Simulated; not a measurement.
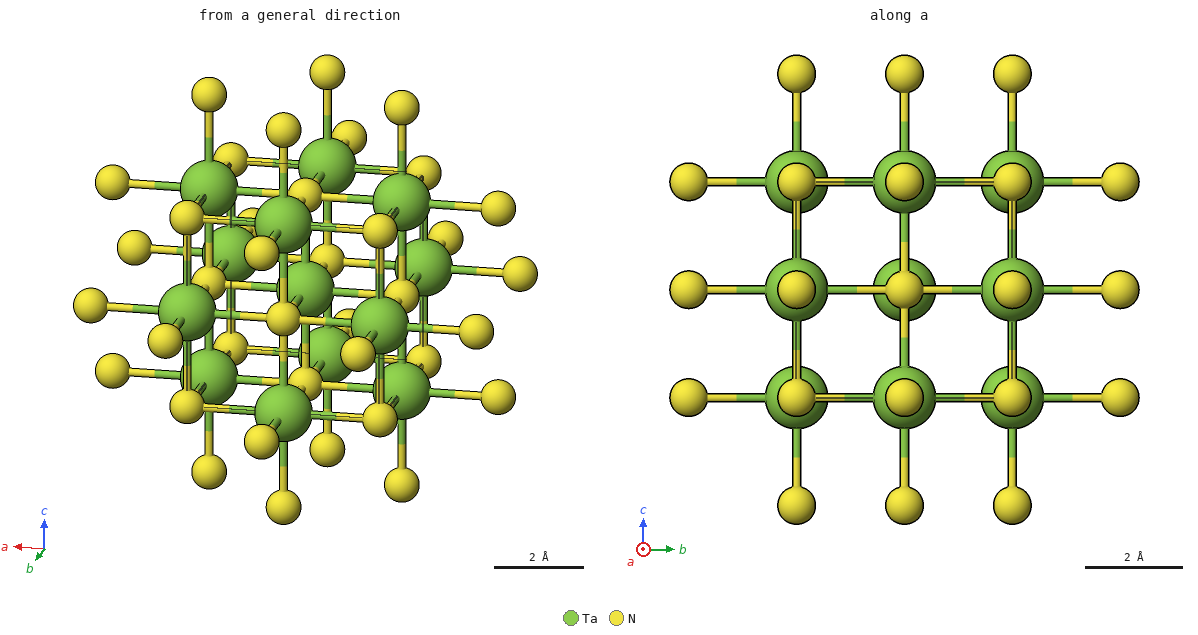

Ball-and-stick representation of a periodic structure, projected from a general direction and along the a axis. The edges of the conventional unit cell are marked. A few atoms beyond the faces are included.

The composition is TaN.

Q: Which textbook structure type do you recognise?

A: Rock salt (NaCl type).

Q: How many neighbours does Ta have, and of what kind?

A: Each Ta has six N in an octahedral arrangement at about 2.2 Å. Not all metal-metal contacts are counted.

Q: How do the bonded atoms link up through the crystal?

A: The bonds build a three-dimensional framework.

The starting point was a structure as deposited in the Crystallography Open Database. The cell was then strained or its atoms displaced on purpose. It was run through an electronic-structure code as a DFT input.

At this level of theory the run's own cell isn't at rest (stretched, at -19 GPa), so its distances can differ from those at equilibrium, the more so the softer the solid.

The PBEsol single point behind this (2 atoms in its input) took 9.8 s of wall time on one thread of Intel Xeon at 2.5 GHz (Skylake/Cascade Lake), with a peak memory of 0.37 GiB. The host was shared, and the program was a development build.
